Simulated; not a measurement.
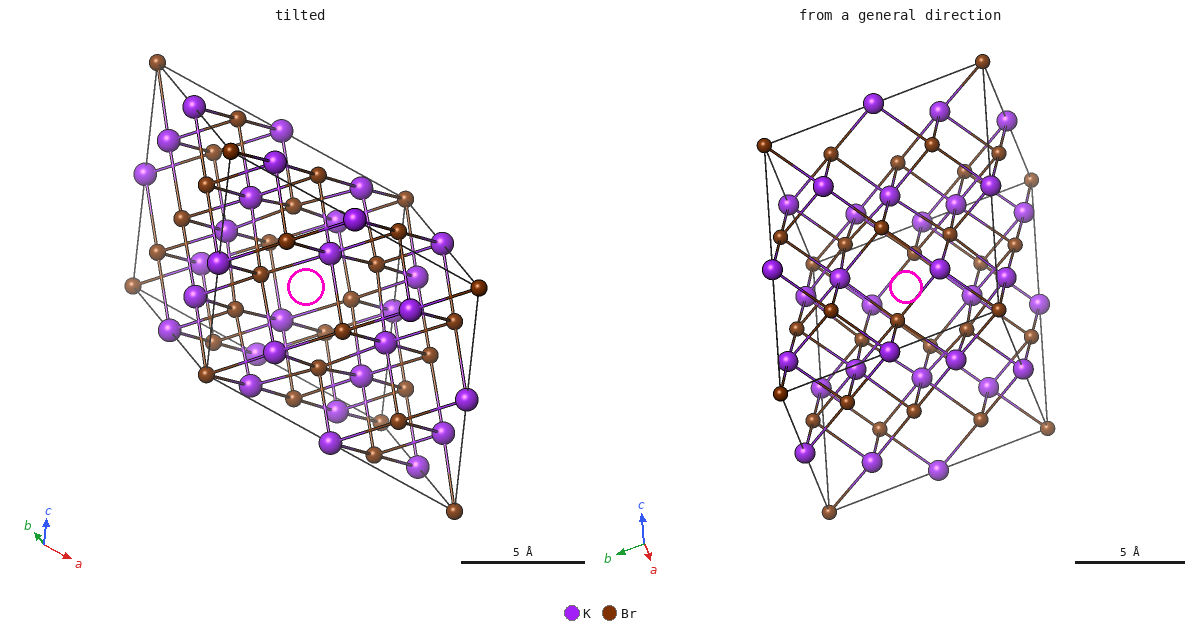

Ball-and-stick drawing of the structure, looking slightly off an axis and from a general direction. Lines trace the edges of the supercell. The host is KBr, in a cell of 32 sites, and the cell is neutral. A ring marks the defect's site.

Question: Which defect is modelled here, and what are its neighbours?

Answer: A potassium vacancy. Around the empty site lie six Br at about 3.5 Å.

Level of theory and settings: DFT PBE, scalar-relativistic, plane waves, PAW, plane-wave cutoff 420 eV, a 2×2×2 grid in reciprocal space, Gaussian smearing of 0.01 eV, collinear spins.

Question: Does the defective cell carry a moment?

Answer: Yes, a net moment of 1.0 μB per cell in this solution, though bands are partly filled on the k-mesh, so it needn't be a moment of the defect.

The atoms were relaxed in the host's cell with DFT PBE, scalar-relativistic, plane waves, PAW.

Run time: the PBE relaxation behind this (31 atoms in its input) took 49 s (wall time) on 4 threads of Intel Xeon Platinum 8581C (Emerald Rapids), with a peak memory of 3.2 GiB. The machine was shared, and the program was a development build.
